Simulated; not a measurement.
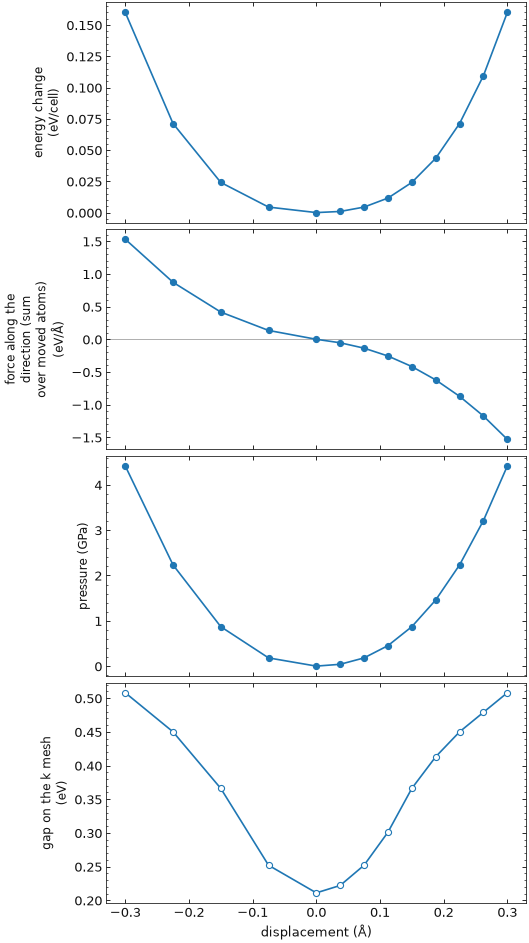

Plotted: energy change, force along the direction (sum over moved atoms), pressure and gap on the k mesh against displacement for YN, space group Fm-3m (No. 225).

Structure:
```yaml
crystal:
  lattice:
    - [0.00000, 2.45293, 2.45293]
    - [2.45293, 0.00000, 2.45293]
    - [2.45293, 2.45293, 0.00000]
  atoms:
    - { symbol: Y, position: [0.00000, 0.00000, 0.00000] }
    - { symbol: N, position: [0.50000, 0.50000, 0.50000] }
```

Method: all atoms of one element of a crystal moved along a line, all else fixed, by plane-wave density functional theory with PAW datasets, free energies less that of the undisturbed cell, pressure positive in compression; scalar-relativistic. Level: PBE, no spin polarisation.

- wave cutoff: 420 eV
- k mesh: 12×12×12
- occupations: Gaussian
- smearing width: 0.03 eV
- k shift: (0, 0, 0) (mesh steps)
- start: relaxed
- moved element: N
- direction: (0, 0, −1) (Cartesian unit vector)

The points at displacement −0.225, −0.075, 0.15 and 0.3 follow from computed ones by symmetry.

Does the undistorted structure sit at the bottom of the curve?

Yes: the energy rises on both sides of the starting structure, which is therefore a minimum along this path.

How does the force along the direction (sum over moved atoms) vary with displacement?

It falls from 1.53 eV/Å at displacement −0.3000 Å to −1.53 eV/Å at 0.3000 Å, and changes sign near 0.000 Å.

The computed values:

```
displacement (Å)  energy change (eV/cell)  force along the direction (sum over moved atoms) (eV/Å)  pressure (GPa)  gap on the k mesh (eV)
         -0.3000                   0.1600                                                     1.53           4.413                   0.508
         -0.2250                   0.0712                                                     0.87           2.232                   0.450
         -0.1500                   0.0241                                                     0.42           0.870                   0.366
         -0.0750                   0.0044                                                     0.14           0.182                   0.252
          0.0000                   0.0000                                                     0.00           0.001                   0.211
          0.0375                   0.0009                                                    -0.05           0.041                   0.222
          0.0750                   0.0044                                                    -0.14           0.182                   0.252
          0.1125                   0.0116                                                    -0.26           0.452                   0.301
          0.1500                   0.0241                                                    -0.42           0.870                   0.366
          0.1875                   0.0434                                                    -0.62           1.458                   0.413
          0.2250                   0.0712                                                    -0.87           2.232                   0.450
          0.2625                   0.1095                                                    -1.17           3.211                   0.479
          0.3000                   0.1600                                                    -1.53           4.413                   0.508
```

Cost: 9 of the runs behind this (PBE single point; inputs of 2 atoms) took 1.7 to 6 s of wall time each (median 5.5 s), on one thread (processor not recorded). The program was a development build.
